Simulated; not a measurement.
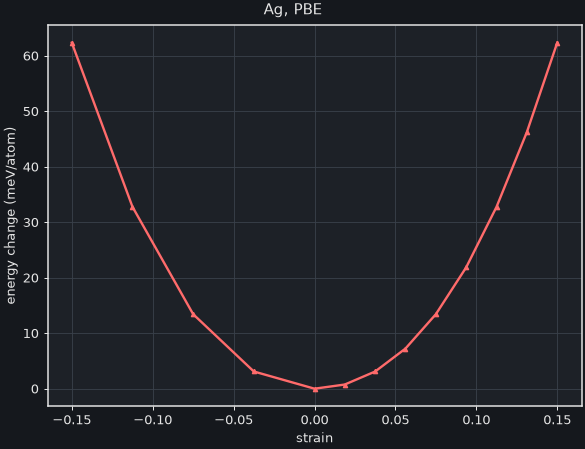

The picture above shows the energy change against strain for Ag, space group Im-3m (No. 229).

Starting cell:
```xyz
1
Lattice="-1.6557 1.6557 1.6557 1.6557 -1.6557 1.6557 1.6557 1.6557 -1.6557" Properties=species:S:1:pos:R:3 pbc="T T T"
Ag    0.0000    0.0000    0.0000
```

Computed with an electronic-structure code: homogeneous strain of a crystal along one Voigt pattern with engineering shear, fractional coordinates fixed, by plane-wave density functional theory with PAW datasets, free energies less that of the undisturbed cell, pressure positive in compression; scalar-relativistic. Level: PBE, no spin polarisation.

wave cutoff 420 eV; k mesh 20×20×20; occupations Gaussian; smearing width 0.15 eV; k shift (0, 0, 0) (mesh steps); start as given; strain pattern (0, 0, 0, 1, 0, 0) (xx yy zz yz xz xy with engineering shear).

The points at strain −0.1125, −0.0375, 0.075 and 0.15 follow from computed ones by symmetry.

From this curve and the settings, what does the calculation give for the tensile stress summed over the strain pattern and pressure at the same points?

The tensile stress summed over the strain pattern rises from −8.1 GPa at strain −0.1500 to 8.1 GPa at 0.1500, and changes sign near 0.000. The pressure goes from 1.789 GPa at strain −0.1500 to 1.789 GPa at 0.1500, not monotonically, with a low of −0.703 GPa at 0.0000, and changes sign near −0.084 and 0.086.

```tsv
strain	tensile stress summed over the strain pattern (GPa)	pressure (GPa)
-0.1500	-8.1	1.789
-0.1125	-5.7	0.596
-0.0750	-3.4	-0.194
-0.0375	-1.5	-0.607
0.0000	0.0	-0.703
0.0187	0.7	-0.684
0.0375	1.5	-0.607
0.0562	2.4	-0.446
0.0750	3.4	-0.194
0.0937	4.5	0.150
0.1125	5.7	0.596
0.1312	6.9	1.141
0.1500	8.1	1.789
```

Keep in mind: reference crystal is not relaxed.

Timing: 9 of the runs behind this (PBE single point) needed 2.9 to 16 s of wall time each (median 14 s), on one thread (processor not recorded). The program was a development build.
